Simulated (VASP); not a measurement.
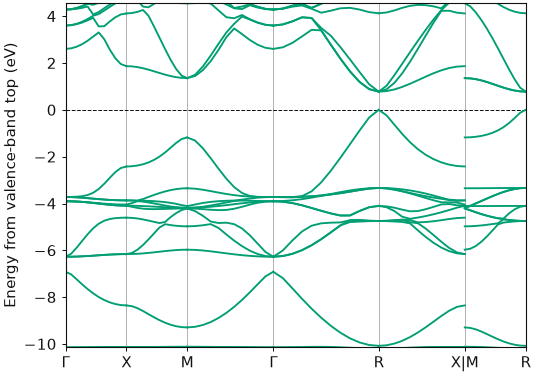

Band structure of cubic perovskite-type CsSnBr$_{3}$, space group Pm-3m (No. 221), 5 atoms in the cell (cubic a = 5.785 Å). Method: HSE06, VASP PAW PBE potentials, release 64 (Cs_sv, Sn_d, Br), no spin polarisation, no spin-orbit coupling, 4×4×4 k mesh, 520 eV cutoff (VASP). Energies are counted from the top of the valence band.

The material is gapped. The gap along this path is 0.78 eV and direct: both edges lie at R. The top valence level at R is a single band, not degenerate (spin aside). The top valence band spans 3.7 eV and the lowest conduction band 2.7 eV. The direct gaps are 6.33 eV at Γ, 0.78 eV at R and 2.53 eV at M.

The PAW data sets were made with another functional. Spin-orbit coupling is left out, which matters for Sn and Br. The cell was derived from a database entry in an earlier step, so it needn't be the measured one.

The HSE06 band structure behind this (5 atoms in its input) took 1.8 h (wall time) on one MPI rank of Intel Xeon 6975P-C (Granite Rapids). The command was `mpirun -np 1 vasp_std > vasp.out`. The host was shared with other jobs.
